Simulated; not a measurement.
# Ta: 9 runs along one coordinate

System: Ta (I4/mmm, 1 atom in the cell).
Method: DFT r2SCAN, scalar-relativistic, plane waves, PAW, no spin polarisation.

The 9 runs differ only in the geometry, by a strain of the cell at fixed fractional positions. Against run 5, the strain is εzz = η. The structure derives from an entry of the Crystallography Open Database.

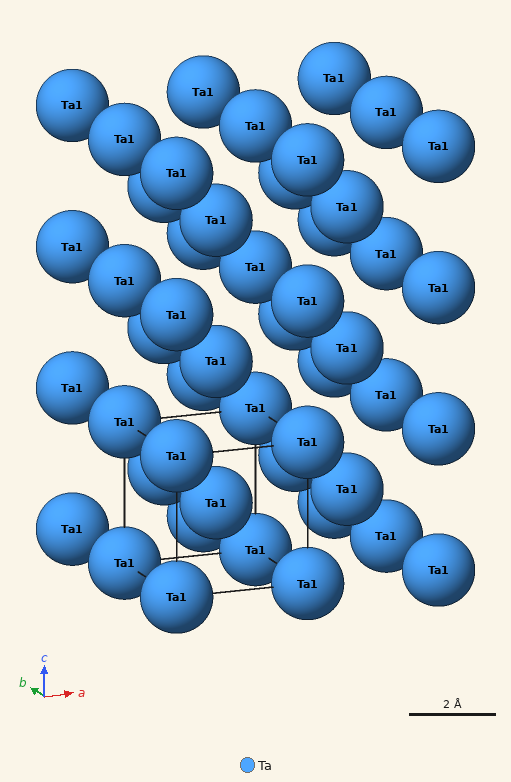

Figure 1. The structure of run 5 (spheres-only view of the cell 2 times as large as that of the calculation, set on its symmetry axes, repeated 2 × 2 × 3, seen slightly off an axis; atoms are numbered from 1 in the order of the input).

## Input of run 5
```yaml
crystal:
  lattice:
    - [-1.65128, 1.65128, 1.713203]
    - [1.65128, -1.65128, 1.713203]
    - [1.65128, 1.65128, -1.713203]
  atoms:
    - { symbol: Ta, position: [0.0, 0.0, 0.0] }
basis:
  ecutwfc: 500
kpoints:
  mp_grid: { grid: [20, 20, 20] }
hamiltonian:
  xc: r2scan
scf:
  occupations: { method: gaussian, width: 0.15 }
output:
  forces: true
  stress: true
  eigenvalues: true
```

Run 8 differs from it as follows:
```diff
-    - [-1.65128, 1.65128, 1.713203]
-    - [1.65128, -1.65128, 1.713203]
-    - [1.65128, 1.65128, -1.713203]
+    - [-1.65128, 1.65128, 1.867927936]
+    - [1.65128, -1.65128, 1.867927936]
+    - [1.65128, 1.65128, -1.867927936]
```

## Results, with one run withheld

| run | strain parameter η (%) | free energy per atom, from the lowest run given (meV) | pressure (GPa) |
| --- | --- | --- | --- |
| 1 | −18.0723 | 447.95 | 48.18 |
| 2 | −14.4578 | 225.98 | 32.06 |
| 3 | −10.8434 | 87.67 | 19.45 |
| 4 | −7.2289 | 7.66 | 9.09 |
| 5 | 0.0000 | 0.00 | −6.43 |
| 6 | 3.6145 | 52.85 | −11.97 |
| 7 | 7.2289 | 131.04 | −16.51 |
| 8 | 9.0313 | ? | ? |
| 9 | 10.8434 | 229.05 | −20.31 |

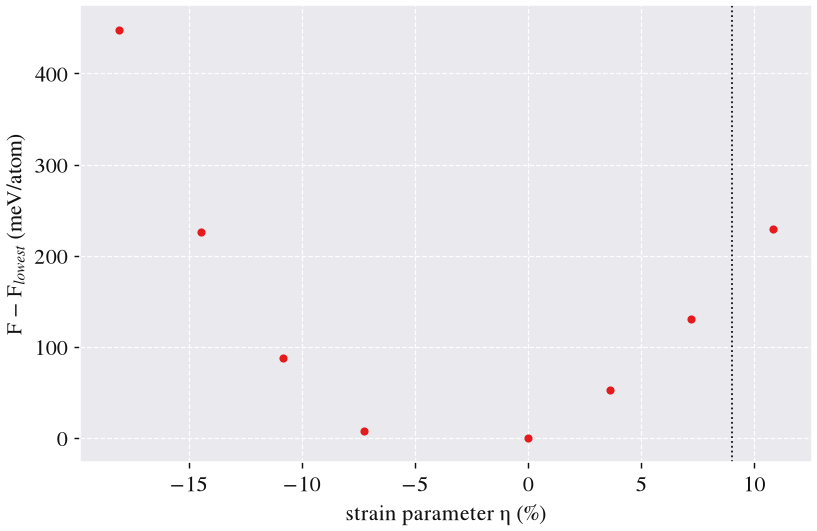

Figure 2. Free energy per atom of the runs given; the dotted line marks run 8.

Estimate the energy of run 8 from the others.

A cubic polynomial in the coordinate, fitted to the 8 runs given, misses them by at most 3.82 meV per atom. With x = η + 3.6145, it reads F = −19.33 − 0.54549 x + 1.7055 x² − 0.033485 x³ (meV per atom). At run 8 it gives 178.79 meV per atom, and the run itself gives 177.65. The fit has its minimum at η = −3.4538 %.

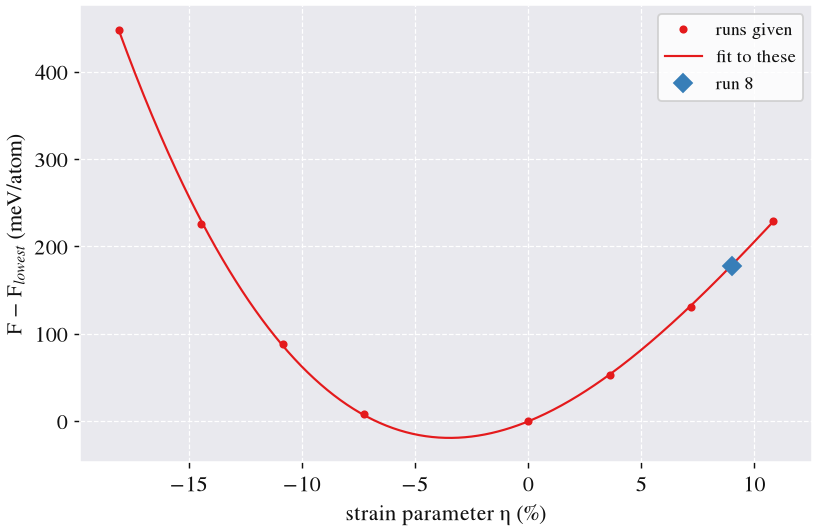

Figure 3. The fit and the withheld run.

## Output, shortened to warnings, some set-up lines, iterations and results (run 8)
```
Basis set: ecut = 500 eV, 515 PW (Γ), exchange–correlation on 96×96×96 points (64 copies of the dense FFT grid, shifted against one another)
Symmetry: 16 space group operations
k-points: 641 of 8000
Initial density: superposition of atomic densities (neutral atoms: chi_scale 0, normalization atom), corrected by the library's trained network
[...]
SCF iter   1: F=—  HF=-9944.118239 eV  |F-HF|=—  |Δ(HF+E_count)|=         —  Δρ=5.98e-3  dr2=2.10e-3  dr2_τ=1.18e-2  ethr=1.77e-3  ⟨swp⟩=5.0  Hψ=41457  notcnv=0
SCF iter   2: F=—  HF=-9944.128750 eV  |F-HF|=—  |Δ(HF+E_count)|=   1.05e-2  Δρ=3.62e-3  dr2=8.28e-4  dr2_τ=2.91e-4  ethr=1.62e-5  ⟨swp⟩=2.5  Hψ=16093  notcnv=0
SCF iter   3: F=—  HF=-9944.129590 eV  |F-HF|=—  |Δ(HF+E_count)|=   8.40e-4  Δρ=7.09e-4  dr2=3.81e-5  dr2_τ=4.40e-5  ethr=6.37e-6  ⟨swp⟩=2.1  Hψ=10336  notcnv=0
SCF iter   4: F=—  HF=-9944.129616 eV  |F-HF|=—  |Δ(HF+E_count)|=   2.63e-5  Δρ=1.83e-4  dr2=2.70e-6  dr2_τ=8.14e-7  ethr=2.93e-7  ⟨swp⟩=2.6  Hψ=11341  notcnv=0
SCF iter   5: F=-9944.129618 eV  HF=-9944.129618 eV  |F-HF|=8.14e-9  |Δ(HF+E_count)|=   1.17e-6  Δρ=2.38e-5  dr2=4.60e-8  dr2_τ=2.60e-8  ethr=2.08e-8  ⟨swp⟩=2.0  Hψ=11039  …
SCF iter   6: F=-9944.129618 eV  HF=-9944.129618 eV  |F-HF|=8.68e-10  |Δ(HF+E_count)|=  9.30e-10  Δρ=5.24e-6  dr2=2.11e-9  dr2_τ=5.06e-10  ethr=3.54e-10  ⟨swp⟩=2.9  Hψ=26738  …
SCF 1 converged in 6 iterations: F = -9944.129618 eV  dr2 = 2.11e-9
SCF converged after 6 iterations
Free energy (F): -9944.129618 eV
Harris-Foulkes:  -9944.129618 eV  (|F-HF|=8.68e-10)
Internal energy: -9944.114117 eV  (E = F + TS)
E sigma→0 (E₀):  -9944.121868 eV
Entropy (-TS):   -0.015500 eV (-15.500 meV/atom)
Fermi energy:    16.095141 eV
--- Per-component energies (eV) ---
  E_band       = -150.151336
  E_kinetic    = 362.652483
  E_local      = -617.557586  (includes V_loc(G=0)·N_el)
  E_nonlocal   = 13.646799
  E_hartree    = 209.638328
  E_xc         = -202.833795
  E_vxc        = -219.722238  (∫ρ·V_xc dr)
  E_paw        = -8422.234613  (= ΣΔE_a)
  E_vpaw       = -119.491001  (= ΣTr[D̂ρ^β])
  E_aug_tail   = 0.000085  (compensation charges beyond the density's cutoff)
  E_vtau       = 11.043749  (kinetic-family band-sum trace: ∫τ·v_τ [+ j·A + Jᵃ·Aᵃ] dr)
  E_ewald      = -1286.669537
  E_core_change = -0.756280  (= ΣΔE_core)
  E_smearing   = -0.015500  (= −TS)
  E_closure    = 0.000000  (closes the sum)
  Σ components = -9944.129618   (vs F -9944.129618, Δ=0.00e0)
--- Forces (eV/Å), atoms counted from 1 ---
  atom   1  Ta     0.00000000     0.00000000     0.00000000
  max |Σ_I F_I| component: 2.47e-32 eV/Å
--- Stress (GPa, compression-positive) ---
      -16.107046       0.000000       0.000000
        0.000000     -16.107046       0.000000
       -0.000000       0.000000     -23.279220
  P = ⅓ Tr σ = -18.4978 GPa (-184.978 kbar)
```

Notes: Spin–orbit coupling is left out, which matters for Ta.

Run times: 9 timed runs behind this (r2SCAN single point) took 4.9 to 7.1 s of wall time each (median 5.7 s), on one thread (processor not recorded). The program was a development build.
